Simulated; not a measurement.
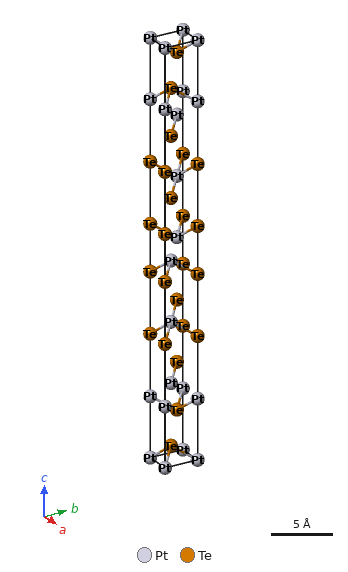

This is the input geometry for a relaxation of solid Te$_{4}$Pt$_{3}$ (set up in R-3m). A ball-and-stick model of the conventional cell (3 times the calculation's cell), seen slightly off an axis. Lengths and directions refer to the drawn axes.

The run lets cell and atoms move.

All numbers below come from an electronic-structure code, Kohn-Sham DFT of a periodic cell, PBEsol, built-in PAW.

The input:
```yaml
crystal:
  lattice:
    - [1.994, 1.1512364368, 11.7966666667]
    - [-1.994, 1.1512364368, 11.7966666667]
    - [0.0, -2.3024728735, 11.7966666667]
  atoms:
    - { symbol: Pt, position: [0.854, 0.854, 0.854] }
    - { symbol: Pt, position: [0.146, 0.146, 0.146] }
    - { symbol: Pt, position: [0.0, 0.0, 0.0] }
    - { symbol: Te, position: [0.705, 0.705, 0.705] }
    - { symbol: Te, position: [0.295, 0.295, 0.295] }
    - { symbol: Te, position: [0.557, 0.557, 0.557] }
    - { symbol: Te, position: [0.443, 0.443, 0.443] }
hamiltonian:
  xc: pbesol
  pseudopotentials: { kind: paw }
kpoints:
  mp_grid: { grid: [8, 8, 8] }
scf:
  occupations: { method: fermi_dirac, width: 0.05 }
output:
  forces: true
  stress: true
  eigenvalues: true
relax:
  f_tol: 0.01
  max_steps: 40
  cell: { stress_tol: 0.05 }
```

Command:
```bash
dft run input.yaml --threads 4 --pin off --max-ram 11264MiB --backend cpu --events-out ev --progress --plain --runs-dir out
```

### What does the optimiser find from here?

The energy falls by 7.5 meV per atom in 4 accepted moves (6 points after the start). Largest force component: 0.63 eV/Å at the start, 0.0015 eV/Å at the end. Pressure: −1.22 GPa at the start and 0.00 GPa at the end. The line search rejected the trial step at point 1 of the run, counted from 0. The SCF was repeated once at an unchanged geometry on a basis and grid sized afresh for the cell, which shifted the energy by less than 0.05 meV per atom at most. The largest moves relative to the cell, 0.075 Å, are those of Te atoms. By element the largest moves are Te 0.075 Å, Pt 0.011 Å. Cell: a = b 3.988 → 3.995 Å (+0.2 %), c 35.390 → 35.180 Å (−0.6 %). Volume −0.2 %. Near-neighbour distances that change, for instance: Pt–Te 2.637 → 2.607 Å, Pt–Pt 2.728 → 2.715 Å, Pt–Te 2.672 → 2.681 Å. The space group stays R-3m (No. 166). At step 1 the optimiser overshot: the energy rose above the start, and later steps came back. The run took 34 s on 4 threads of Intel(R) Xeon(R) 6975P-C (Granite Rapids), with other jobs on the host, peak memory 0.98 GiB.

Step by step:

```tsv
step	E − E(0), meV/atom	largest force component, eV/Å	pressure, GPa	volume, Å³/atom	note
0	0.00	0.6342	-1.22	23.211	
1	11.19	1.0192	2.67	23.130	rejected
2	-7.35	0.0782	-0.02	23.118	
3	-7.45	0.0310	-0.08	23.180	
4	-7.47	0.0093	0.05	23.162	
5	-7.48	0.0015	0.00	23.158	
6	-7.46	0.0015	0.00	23.158	same geometry, new basis
```

After the run, drawn alike:

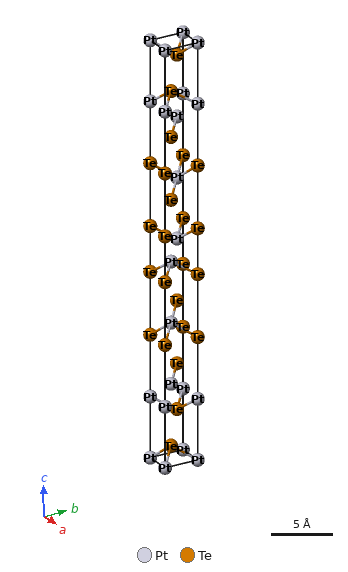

Limits of the set-up: layers or molecules are held without a dispersion correction, so any spacing between them is unreliable.
